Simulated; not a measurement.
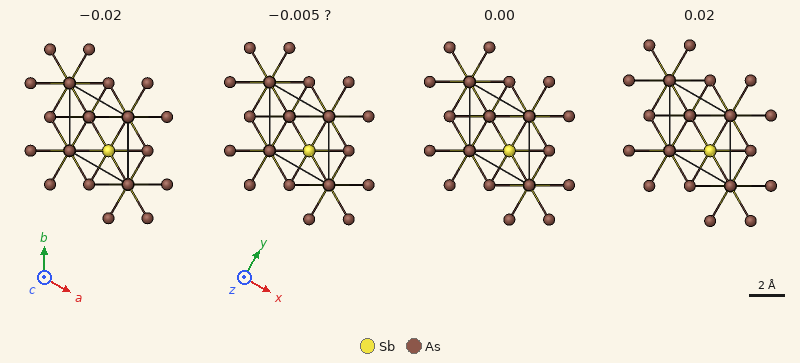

Solid SbAs (R-3m): the cell is strained equally along x and y, with the atoms kept at their fractional coordinates. x, y and z are the Cartesian axes of the input. A ball-and-stick model of the conventional cell (3 times the calculation's cell), repeated 1 × 1 × 1 with one cell outlined, seen along the c axis. Lengths and directions refer to the drawn axes.

These are results of an electronic-structure code, DFT PBEsol, scalar-relativistic, plane waves, PAW, not measurements. Set-up: plane-wave cutoff 420 eV; k-point mesh 12 × 12 × 12; occupations gaussian; smearing width 0.15 eV; no spin polarisation. Energies (free energies at the smearing named) are counted from the cell as listed in its source, which wasn't relaxed.

```tsv
strain	energy change (meV/atom)
−0.0200	−10.0
−0.0150	−9.1
−0.0100	−7.1
−0.0050	?
0.0000	0.0
0.0050	5.1
0.0100	11.1
0.0150	18.0
0.0175	21.8
0.0200	25.8
```

Question: One row is withheld. What is its energy?

Answer: A straight line between the two neighbours gives −3.5 meV/atom. A cubic through the four nearest rows (−0.0150, −0.0100, 0.0000, 0.0050) gives, with Lagrange weights, (−0.1667)(−9.1) + (0.6667)(−7.1) + (0.6667)(0.0) + (−0.1667)(5.1) = −4.1 meV/atom. The calculation gives −4.1 meV/atom, so the cubic is right to the digits shown and the straight line 0.6 meV/atom too high, as the curve bends upwards here.

The whole profile:

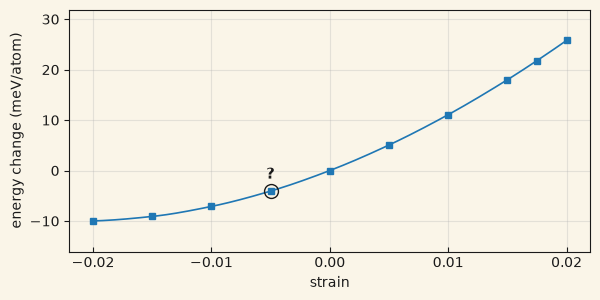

Run times: 10 of the runs behind this (PBEsol single point; inputs of 2 atoms) took 9.1 to 13 s of wall time each (median 10 s), on one thread of Arm Neoverse V1. Launch command: `dft run input.yaml --threads 1 --pin off --max-ram 2560MiB --backend cpu --events-out ev --progress --plain --runs-dir out`. The hosts were shared, and the program was a development build.
